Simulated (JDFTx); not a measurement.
# AlN (F-43m) in JDFTx: equation of state, part 2 of 2

JDFTx 1.7.0 (patched build).

## 3. Equation of state, PBEsol, 10.00 Å³/atom (volume scaled by 0.96)

Contents of AlN.in:

```
lattice \
    0.0000000000     4.0713705549     4.0713705549 \
    4.0713705549     0.0000000000     4.0713705549 \
    4.0713705549     4.0713705549     0.0000000000
coords-type Lattice
ion Al     0.0000000000     0.0000000000     0.0000000000 1
ion N      0.2500000000     0.2500000000     0.2500000000 1

ion-species pseudo/Al.upf
ion-species pseudo/N.upf
elec-cutoff 42 336
elec-ex-corr gga-PBEsol
kpoint-folding 10 10 10
elec-smearing Fermi 0.0018374661
elec-n-bands 9
electronic-SCF nIterations 100 energyDiffThreshold 1e-09
electronic-minimize nIterations 30 energyDiffThreshold 1e-7
forces-output-coords Cartesian

dump-name run.$VAR
dump End Ecomponents EigStats BandEigs Kpoints Forces Stress
```

Potentials or basis: PseudoDojo-SR-PBEsol-0.4.1-standard with smoothed tails.

Command:

```
$ jdftx -c 1 -i AlN.in -o AlN.out
```

Output:

```text
*************** JDFTx 1.7.0 (patched build) ***************

Input parsed successfully to the following command list (including defaults):
[... the input with its defaults ...]

---------- Setting up symmetries ----------

Found 48 point-group symmetries of the bravais lattice
Found 24 space-group symmetries with basis
Applied RMS atom displacement 0 bohrs to make symmetries exact.

---------- Initializing the Grid ----------
R =
[            0      4.07137      4.07137  ]
[      4.07137            0      4.07137  ]
[      4.07137      4.07137            0  ]
unit cell volume = 134.975
G =
[   -0.77163    0.77163    0.77163  ]
[    0.77163   -0.77163    0.77163  ]
[    0.77163    0.77163   -0.77163  ]
Minimum fftbox size, Smin = [  48  48  48  ]
Chosen fftbox size, S = [  48  48  48  ]

---------- Initializing tighter grid for wavefunction operations ----------
R =
[            0      4.07137      4.07137  ]
[      4.07137            0      4.07137  ]
[      4.07137      4.07137            0  ]
unit cell volume = 134.975
G =
[   -0.77163    0.77163    0.77163  ]
[    0.77163   -0.77163    0.77163  ]
[    0.77163    0.77163   -0.77163  ]
Minimum fftbox size, Smin = [  36  36  36  ]
Chosen fftbox size, S = [  36  36  36  ]

---------- Exchange Correlation functional ----------
Initalized PBEsol GGA exchange.
Initalized PBEsol GGA correlation.

---------- Setting up pseudopotentials ----------
Width of ionic core gaussian charges (only for fluid interactions / plotting) set to 0

Reading pseudopotential file 'pseudo/Al.upf':
  'Al' pseudopotential, 'PBESOL' functional
  Generated using ONCVPSP code by D. R. Hamann
  3 valence electrons, 2 orbitals, 6 projectors, 1001 radial grid points, with lMax = 2
    3S    l: 0   occupation:  2.0   eigenvalue: -0.283523
    3P    l: 1   occupation:  1.0   eigenvalue: -0.098840
  Core radius for overlap checks: 1.74 bohrs.

Reading pseudopotential file 'pseudo/N.upf':
  'N' pseudopotential, 'PBESOL' functional
  Generated using ONCVPSP code by D. R. Hamann
  5 valence electrons, 2 orbitals, 4 projectors, 1001 radial grid points, with lMax = 1
    2S    l: 0   occupation:  2.0   eigenvalue: -0.678237
    2P    l: 1   occupation:  3.0   eigenvalue: -0.258576
  Core radius for overlap checks: 1.31 bohrs.

Initialized 2 species with 2 total atoms.

Folded 1 k-points by 10x10x10 to 1000 k-points.

---------- Setting up k-points, bands, fillings ----------
Adding inversion symmetry to k-mesh for non-inversion-symmetric unit cell.
Reduced to 47 k-points under symmetry.
Computing the number of bands and number of electrons
Calculating initial fillings.
nElectrons:   8.000000   nBands: 9   nStates: 47

----- Setting up reduced wavefunction bases (one per k-point) -----
average nbasis = 1754.783 , ideal nbasis = 1754.768

---------- Setting up ewald sum ----------
Optimum gaussian width for ewald sums = 1.849146 bohr.
Real space sum over 1331 unit cells with max indices [  5  5  5  ]
Reciprocal space sum over 2197 terms with max indices [  6  6  6  ]

---------- Allocating electronic variables ----------
Initializing wave functions:  linear combination of atomic orbitals
Note: number of bands (9) exceeds available atomic orbitals (8)
Al pseudo-atom occupations:   s ( 2 )  p ( 1 )
N pseudo-atom occupations:   s ( 2 )  p ( 3 )
	FillingsUpdate:  mu: +0.500318581  nElectrons: 8.000000
LCAOMinimize: Iter:   0  F: -11.9287165028701470  |grad|_K:  1.362e-02  alpha:  1.000e+00
	FillingsUpdate:  mu: +0.377026312  nElectrons: 8.000000
LCAOMinimize: Iter:   1  F: -12.0836171803109131  |grad|_K:  8.580e-04  alpha:  3.894e-01  linmin: -5.206e-01  cgtest:  9.182e-01
LCAOMinimize: Encountered beta<0, resetting CG.
[... 5 lines of inner loops ...]
LCAOMinimize: Iter:   4  F: -12.0841852848108324  |grad|_K:  3.532e-07  alpha:  4.010e-01  linmin:  1.287e-04  cgtest:  1.898e-02
	FillingsUpdate:  mu: +0.365226368  nElectrons: 8.000000
LCAOMinimize: Iter:   5  F: -12.0841852850411833  |grad|_K:  3.677e-09  alpha:  9.718e-01  linmin:  1.003e-01  cgtest: -1.995e-01
LCAOMinimize: Converged (|Delta F|<1.000000e-06 for 2 iters).

-------- Electronic minimization -----------
Will mix electronic density at each iteration.
	FillingsUpdate:  mu: +0.365226368  nElectrons: 8.000000
	FillingsUpdate:  mu: +0.334974265  nElectrons: 8.000000
SCF: Cycle:  0   F: -12.151432177979556   dF: -6.725e-02   |Residual|: 8.437e-02   |deigs|: 3.262e-01
	FillingsUpdate:  mu: +0.321224683  nElectrons: 8.000000
SCF: Cycle:  1   F: -12.155865091560770   dF: -4.433e-03   |Residual|: 2.468e-02   |deigs|: 1.560e-02
	FillingsUpdate:  mu: +0.321507063  nElectrons: 8.000000
SCF: Cycle:  2   F: -12.155915753023438   dF: -5.066e-05   |Residual|: 1.021e-02   |deigs|: 3.392e-03
	FillingsUpdate:  mu: +0.322985431  nElectrons: 8.000000
SCF: Cycle:  3   F: -12.155926101669241   dF: -1.035e-05   |Residual|: 1.072e-03   |deigs|: 1.546e-03
	FillingsUpdate:  mu: +0.322890568  nElectrons: 8.000000
SCF: Cycle:  4   F: -12.155926821636625   dF: -7.200e-07   |Residual|: 5.504e-04   |deigs|: 5.196e-04
	FillingsUpdate:  mu: +0.323009849  nElectrons: 8.000000
SCF: Cycle:  5   F: -12.155927154690374   dF: -3.331e-07   |Residual|: 4.743e-05   |deigs|: 4.827e-04
	FillingsUpdate:  mu: +0.323000375  nElectrons: 8.000000
SCF: Cycle:  6   F: -12.155927205168870   dF: -5.048e-08   |Residual|: 2.004e-05   |deigs|: 3.392e-04
	FillingsUpdate:  mu: +0.322994274  nElectrons: 8.000000
SCF: Cycle:  7   F: -12.155927229220545   dF: -2.405e-08   |Residual|: 2.536e-05   |deigs|: 2.957e-04
	FillingsUpdate:  mu: +0.322998793  nElectrons: 8.000000
SCF: Cycle:  8   F: -12.155927233069280   dF: -3.849e-09   |Residual|: 3.792e-06   |deigs|: 1.858e-04
	FillingsUpdate:  mu: +0.322999157  nElectrons: 8.000000
SCF: Cycle:  9   F: -12.155927234735538   dF: -1.666e-09   |Residual|: 1.568e-06   |deigs|: 2.546e-04
	FillingsUpdate:  mu: +0.322999120  nElectrons: 8.000000
SCF: Cycle: 10   F: -12.155927235017495   dF: -2.820e-10   |Residual|: 4.645e-07   |deigs|: 8.013e-05
	FillingsUpdate:  mu: +0.322999212  nElectrons: 8.000000
SCF: Cycle: 11   F: -12.155927235162441   dF: -1.449e-10   |Residual|: 3.067e-07   |deigs|: 8.744e-05
SCF: Converged (|Delta E|<1.000000e-09 for 2 iters).

Setting wave functions to eigenvectors of Hamiltonian

# Stress tensor in Cartesian coordinates [Eh/a0^3]:
[ -0.000350402            0            0  ]
[            0 -0.000350402            0  ]
[            0            0 -0.000350402  ]

# Ionic positions in lattice coordinates:
ion Al   0.000000000000000   0.000000000000000   0.000000000000000 1
ion N   0.250000000000000   0.250000000000000   0.250000000000000 1

# Forces in Cartesian coordinates:
force Al  -0.000000000000000  -0.000000000000000   0.000000000000000 1
force N  -0.000000000000000  -0.000000000000000   0.000000000000000 1

# Energy components:
   Eewald =      -11.0493129521301228
       EH =        2.7439179359122341
     Eloc =       -7.8115651197054135
      Enl =       -0.6519730904583262
      Exc =       -4.2332133958979110
 Exc_core =        0.6062968571645933
       KE =        8.2399225299525050
-------------------------------------
     Etot =      -12.1559272351624408
       TS =        0.0000000000000003
-------------------------------------
        F =      -12.1559272351624408

IonicMinimize: Iter:   0  F: -12.155927235162441  |grad|_K:        nan
IonicMinimize: None of the convergence criteria satisfied after 0 iterations.

#--- Lowdin population analysis ---
# oxidation-state Al +1.055
# oxidation-state N -0.996

Dumping 'run.eigStats' ...
	eMin: -0.290336 at state 0 ( [ +0.000000 +0.000000 +0.000000 ] spin 0 )
	HOMO: +0.268092 at state 0 ( [ +0.000000 +0.000000 +0.000000 ] spin 0 )
	mu  : +0.322999
	LUMO: +0.385950 at state 30 ( [ +0.000000 +0.500000 +0.500000 ] spin 0 )
	eMax: +0.954355 at state 11 ( [ +0.000000 +0.100000 -0.400000 ] spin 0 )
	HOMO-LUMO gap: +0.117858
	Optical gap  : +0.164707 at state 0 ( [ +0.000000 +0.000000 +0.000000 ] spin 0 )
Done!
[note: mu as printed may lie anywhere between the filled and the empty levels]
```

Wall time 34 s (1 thread of Arm Neoverse V2, shared host); peak memory 0.08 GiB.

Results:

```
Free energy            : -330.7796 eV
Pressure               : 10.3 GPa
Band gap on the k mesh : 3.21 eV, indirect (least direct gap 4.48 eV)
Loewdin charges        : Al +1.05; N -1.00 e
```

## 4. Equation of state, PBEsol, 10.21 Å³/atom (volume scaled by 0.98)

Edit AlN.in of step 3 so:

```diff
@@ -1,5 +1,5 @@
 lattice \
-    0.0000000000     4.0713705549     4.0713705549 \
-    4.0713705549     0.0000000000     4.0713705549 \
-    4.0713705549     4.0713705549     0.0000000000
+    0.0000000000     4.0994498597     4.0994498597 \
+    4.0994498597     0.0000000000     4.0994498597 \
+    4.0994498597     4.0994498597     0.0000000000
 coords-type Lattice
```

Command:

```
$ jdftx -c 1 -i AlN.in -o AlN.out
```

Run time: 33 s. Hardware: 1 thread of Arm Neoverse V2, shared host; peak memory 0.08 GiB.

It converged, with:

- Free energy: -330.8002 eV
- Pressure: 5.5 GPa
- Band gap on the k mesh: 3.20 eV, indirect (least direct gap 4.30 eV)
- Loewdin charges: Al +1.05; N -0.99 e

## 5. Equation of state, PBEsol, 10.42 Å³/atom

Edit AlN.in of step 4 so:

```diff
@@ -1,5 +1,5 @@
 lattice \
-    0.0000000000     4.0994498597     4.0994498597 \
-    4.0994498597     0.0000000000     4.0994498597 \
-    4.0994498597     4.0994498597     0.0000000000
+    0.0000000000     4.1271496856     4.1271496856 \
+    4.1271496856     0.0000000000     4.1271496856 \
+    4.1271496856     4.1271496856     0.0000000000
 coords-type Lattice
```

Command:

```
$ jdftx -c 1 -i AlN.in -o AlN.out
```

It took 37 s on 1 thread of Arm Neoverse V2, shared host; peak memory 0.09 GiB.

Results (log left out):

| Quantity | Value |
| --- | --- |
| Free energy | -330.8089 eV |
| Pressure | 1.2 GPa |
| Band gap on the k mesh | 3.19 eV, indirect (least direct gap 4.12 eV) |
| Loewdin charges | Al +1.04; N -0.98 e |

## 6. Equation of state, PBEsol, 10.63 Å³/atom (volume scaled by 1.02)

Edit AlN.in of step 5 so:

```diff
@@ -1,5 +1,5 @@
 lattice \
-    0.0000000000     4.1271496856     4.1271496856 \
-    4.1271496856     0.0000000000     4.1271496856 \
-    4.1271496856     4.1271496856     0.0000000000
+    0.0000000000     4.1544825992     4.1544825992 \
+    4.1544825992     0.0000000000     4.1544825992 \
+    4.1544825992     4.1544825992     0.0000000000
 coords-type Lattice
```

Potentials or basis: PseudoDojo-SR-PBEsol-0.4.1-standard with smoothed tails.

Command:

```
$ jdftx -c 1 -i AlN.in -o AlN.out
```

Wall time 36 s (1 thread of Arm Neoverse V2, shared host); peak memory 0.1 GiB.

The run converged. Its results:

* Free energy: -330.8069 eV
* Pressure: -2.7 GPa
* Band gap on the k mesh: 3.18 eV, indirect (least direct gap 3.95 eV)
* Loewdin charges: Al +1.03; N -0.97 e

## 7. Equation of state, PBEsol, 10.83 Å³/atom (volume scaled by 1.04)

Edit AlN.in of step 6 so:

```diff
@@ -1,5 +1,5 @@
 lattice \
-    0.0000000000     4.1544825992     4.1544825992 \
-    4.1544825992     0.0000000000     4.1544825992 \
-    4.1544825992     4.1544825992     0.0000000000
+    0.0000000000     4.1814605149     4.1814605149 \
+    4.1814605149     0.0000000000     4.1814605149 \
+    4.1814605149     4.1814605149     0.0000000000
 coords-type Lattice
```

Command:

```
$ jdftx -c 1 -i AlN.in -o AlN.out
```

It took 38 s on 1 thread of Arm Neoverse V2, shared host; peak memory 0.1 GiB.

The run converged. Its results:

```yaml
Free_energy: -330.7953 eV
Pressure: -6.2 GPa
Band_gap_on_the_k_mesh: 3.17 eV, indirect (least direct gap 3.78 eV)
Loewdin_charges: Al +1.02; N -0.96 e
```

## 8. Equation of state, PBEsol, 11.04 Å³/atom (volume scaled by 1.06)

Edit AlN.in of step 7 so:

```diff
@@ -1,5 +1,5 @@
 lattice \
-    0.0000000000     4.1814605149     4.1814605149 \
-    4.1814605149     0.0000000000     4.1814605149 \
-    4.1814605149     4.1814605149     0.0000000000
+    0.0000000000     4.2080947396     4.2080947396 \
+    4.2080947396     0.0000000000     4.2080947396 \
+    4.2080947396     4.2080947396     0.0000000000
 coords-type Lattice
```

Command:

```
$ jdftx -c 1 -i AlN.in -o AlN.out
```

It took 38 s on 1 thread of Arm Neoverse V2, shared host; peak memory 0.09 GiB.

It converged, with:

```
Free energy            : -330.7748 eV
Pressure               : -9.5 GPa
Band gap on the k mesh : 3.16 eV, indirect (least direct gap 3.62 eV)
Loewdin charges        : Al +1.01; N -0.96 e
```

## 9. Equation of state, PBEsol

Potentials or basis: PseudoDojo-SR-PBEsol-0.4.1-standard with smoothed tails.

This step only gathers the single runs of the series.

What came out:

- Equilibrium volume: 10.48 Å³/atom
- Bulk modulus: 201 GPa
- Pressure derivative of the bulk modulus: 3.9

Energy against volume, from the lowest point:
```csv
volume (Å³/atom),energy (meV/atom)
9.792,31.42
10.001,14.64
10.209,4.37
10.417,0.00
10.626,0.98
10.834,6.82
11.042,17.06
```

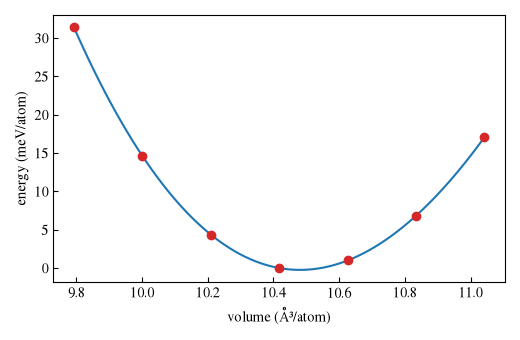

The points and the Birch-Murnaghan fit.
